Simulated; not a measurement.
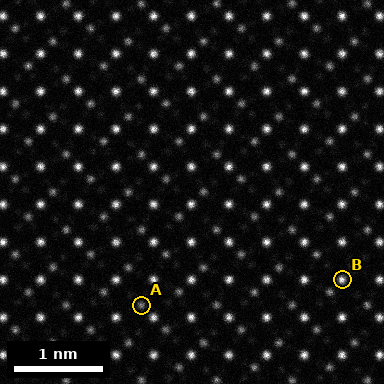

Z-contrast image of Ba3Si4 (P4_2/mnm, No. 136) along [001]. The image is simulated as a sum over atoms of Z^1.7, blurred by a 0.69 Å probe (no channelling). The probe carries 15 % of its weight in a tail 2.5 times as wide. Shot noise was added. Model: the end point of a relaxation with DFT PBE, scalar-relativistic, plane waves, PAW.

```cif
data_structure
_symmetry_space_group_name_H-M 'P 1'
_symmetry_Int_Tables_number 1
_cell_length_a 8.5459
_cell_length_b 8.5459
_cell_length_c 11.9307
_cell_angle_alpha 90.000
_cell_angle_beta 90.000
_cell_angle_gamma 90.000
_cell_volume 871.33
loop_
_atom_site_label
_atom_site_type_symbol
_atom_site_fract_x
_atom_site_fract_y
_atom_site_fract_z
_atom_site_occupancy
Ba1 Ba 0.50000 0.00000 0.75000 1
Ba2 Ba 0.50000 0.00000 0.25000 1
Ba3 Ba 0.00000 0.50000 0.75000 1
Ba4 Ba 0.00000 0.50000 0.25000 1
Ba5 Ba 0.00000 0.00000 0.83146 1
Ba6 Ba 0.50000 0.50000 0.33146 1
Ba7 Ba 0.50000 0.50000 0.66854 1
Ba8 Ba 0.00000 0.00000 0.16854 1
Ba9 Ba 0.66347 0.66347 0.00000 1
Ba10 Ba 0.83653 0.16347 0.50000 1
Ba11 Ba 0.16347 0.83653 0.50000 1
Ba12 Ba 0.33653 0.33653 0.00000 1
Si1 Si 0.80060 0.80060 0.64481 1
Si2 Si 0.19940 0.19940 0.64481 1
Si3 Si 0.80060 0.80060 0.35519 1
Si4 Si 0.30060 0.69940 0.14481 1
Si5 Si 0.69940 0.30060 0.14481 1
Si6 Si 0.69940 0.30060 0.85519 1
Si7 Si 0.30060 0.69940 0.85519 1
Si8 Si 0.19940 0.19940 0.35519 1
Si9 Si 0.69873 0.10012 0.00000 1
Si10 Si 0.30127 0.89988 0.00000 1
Si11 Si 0.10012 0.69873 0.00000 1
Si12 Si 0.60012 0.80127 0.50000 1
Si13 Si 0.89988 0.30127 0.00000 1
Si14 Si 0.19873 0.39988 0.50000 1
Si15 Si 0.80127 0.60012 0.50000 1
Si16 Si 0.39988 0.19873 0.50000 1
```

Assign the marked columns.

A: Ba (1 Ba per 11.93 Å along the beam; about 50 % of the brightest peak). B: Ba (2 Ba per 11.93 Å along the beam; the brightest kind). Brightness is counted from the darkest point of the image.

Time and hardware: the PBE cell relaxation behind this (28 atoms in its input) took 25 min of wall time on one thread of Arm Neoverse V2, with a peak memory of 2.2 GiB. The command was `dft run input.yaml --threads 1 --pin off --max-ram 2560MiB --backend cpu --events-out ev --progress --plain --runs-dir out`. The host was shared, and the program was a development build.
